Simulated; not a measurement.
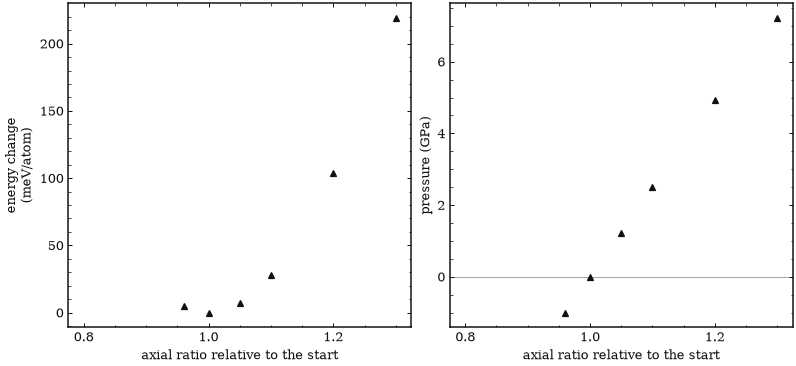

The picture above shows the energy change and pressure against relative axial ratio for CaSi₂, space group P-3m1 (No. 164).

The given structure:
```xyz
3
Lattice="3.8475 0.0000 0.0000 -1.9237 3.3320 0.0000 0.0000 0.0000 4.7053" Properties=species:S:1:pos:R:3 pbc="T T T"
Ca    0.0000    0.0000    0.0000
Si    0.0000    2.2213    1.9461
Si    1.9237    1.1107    2.7592
```

Calculation: deformation of a crystal at fixed volume, lengths along the axis scaled against those across it, fractional coordinates fixed, by plane-wave density functional theory with PAW datasets, free energies less that of the undisturbed cell, pressure positive in compression; scalar-relativistic. Level: LDA, no spin polarisation.

```
       setting                              value
   wave cutoff                             420 eV
        k mesh                           15×15×12
   occupations                           Gaussian
smearing width                            0.15 eV
       k shift             (0, 0, 0) (mesh steps)
         start                            relaxed
          path                              axial
axis direction  (0, 0, 1) (Cartesian unit vector)
```

The points at relative axial ratio 0.80, 0.85 and 0.92 are left out of the plot. What values does the calculation give there?

```json
{"axial ratio relative to the start": "0.80", "energy change (meV/atom)": "115", "pressure (GPa)": "-4.1"}
{"axial ratio relative to the start": "0.85", "energy change (meV/atom)": "67", "pressure (GPa)": "-3.4"}
{"axial ratio relative to the start": "0.92", "energy change (meV/atom)": "19", "pressure (GPa)": "-2.0"}
```

Keep in mind: the atomic fractions, and in a volume scan the shape, are frozen while scaling, which makes layered, chain and framework solids too stiff.

Run times: 9 of the runs behind this (LDA single point; inputs of 3 atoms) took 6 to 9.6 s of wall time each (median 6.9 s), on one thread (processor not recorded). The program was a development build.
